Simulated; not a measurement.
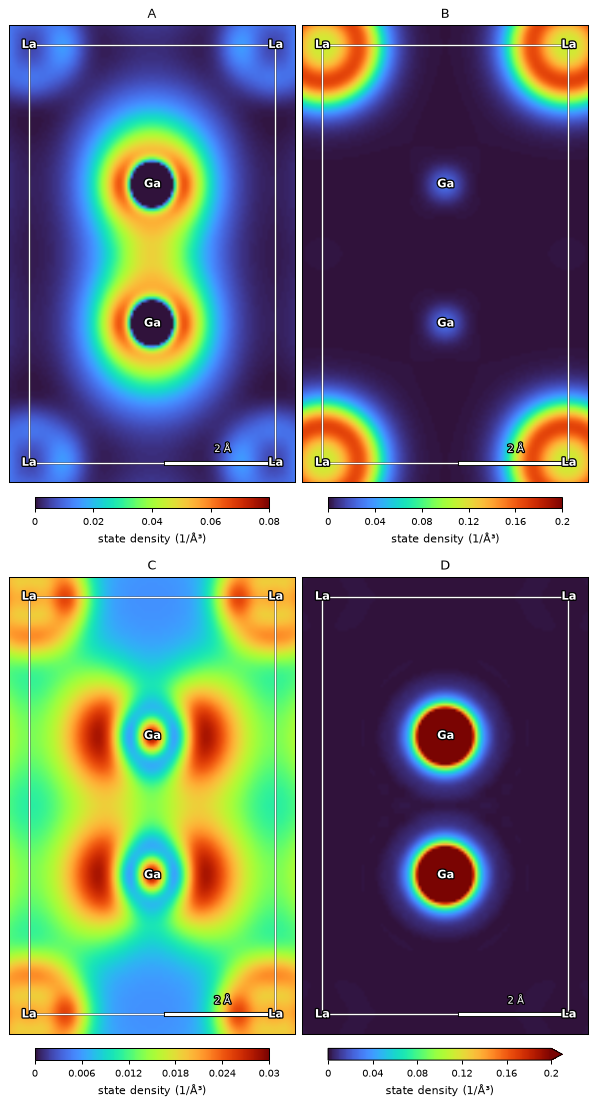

LaGa$_{2}$: densities of the states in four energy windows, on the (110) plane of the conventional cell.

Space group P6/mmm.

Computed with DFT PBE, scalar-relativistic, plane waves, PAW.

Core electrons are frozen (PAW), so the fields are smoothed inside the atomic spheres.

Q: The windows, about the Fermi level, are −16.6 to −16.0 eV, −14.7 to −13.9 eV, −9.0 to −6.0 eV and −1.2 to 0.0 eV. Which panel shows which?

A: Panel A: −9.0 to −6.0 eV, the lower third of the occupied valence band, mainly Ga 4s (60 %), Ga 4p (20 %) and La 5d (10 %).
Panel B: −16.6 to −16.0 eV, a separate group of bands (semicore or deep states), mainly La 5p (95 %).
Panel C: −1.2 to 0.0 eV, the filled states just under the Fermi level, mainly Ga 4p (55 %) and La 5d (40 %).
Panel D: −14.7 to −13.9 eV, a separate group of bands (semicore or deep states), mainly Ga 3d (over 95 %).
The characters are Löwdin shares on a minimal set of atomic orbitals. At the bottom of an sp band the diffuse p orbitals of such a set take a share of s-like charge between the atoms, so the p share there is overstated.

Time and hardware: of two timed runs behind this (inputs of 3 atoms), the shorter took 11 s of wall time and the longer 34 s, on one thread of Arm Neoverse N1. Launch command: `dft run input.yaml --threads 1 --pin off --max-ram 2560MiB --backend cpu --events-out ev --progress --plain --runs-dir out`. The hosts were shared, so the times are rough. The program was a development build.
